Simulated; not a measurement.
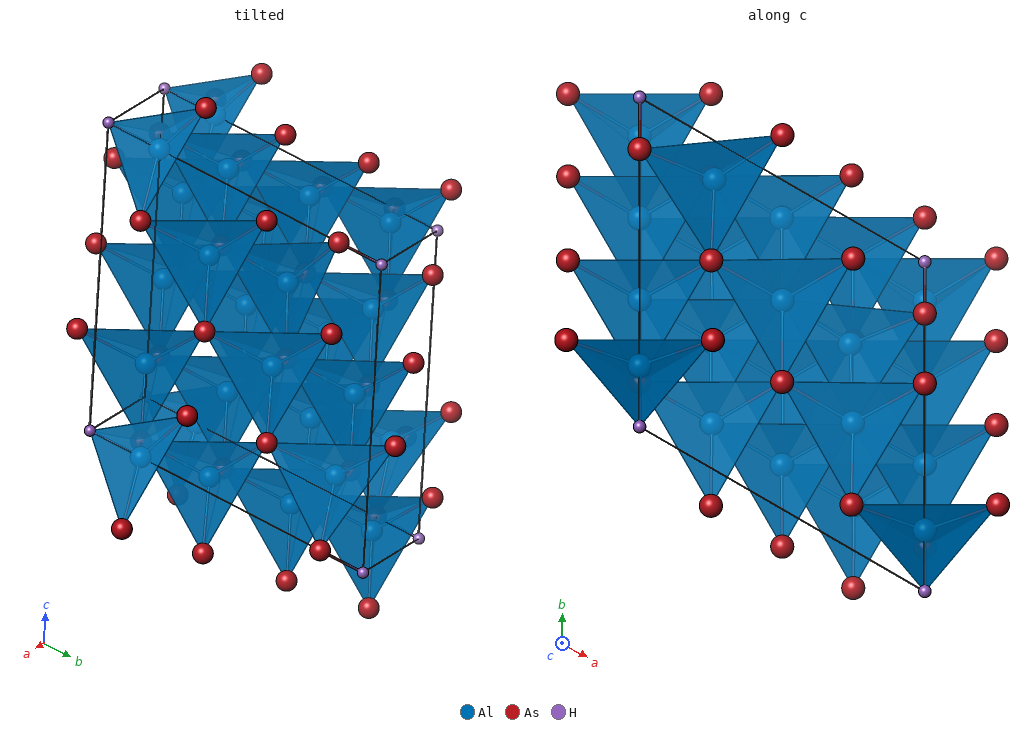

Crystal structure, polyhedral style, seen slightly off an axis and along the c axis. The box is the simulation cell; atoms on or close to its faces, edges and corners are drawn wherever they repeat. A few atoms beyond the faces are included.

Explain the picture.

The material is Al$_{16}$As$_{16}$H. The cell has 33 atoms, namely 16 Al, 16 As, 1 H. About every H there is one Al and one As in a nearly linear arrangement. The bonds build a three-dimensional framework.

Provenance: a structure listed in the Materials Project, repeated into a supercell with a point defect put in. The atoms were relaxed in a fixed cell with the program, DFT PBE, scalar-relativistic, plane waves, PAW.

The PBE relaxation behind this (33 atoms in its input) took 4.3 min on 4 threads of AMD EPYC 7B13 (Zen 3), with a peak memory of 2.7 GiB. The host was shared, and the program was a development build.
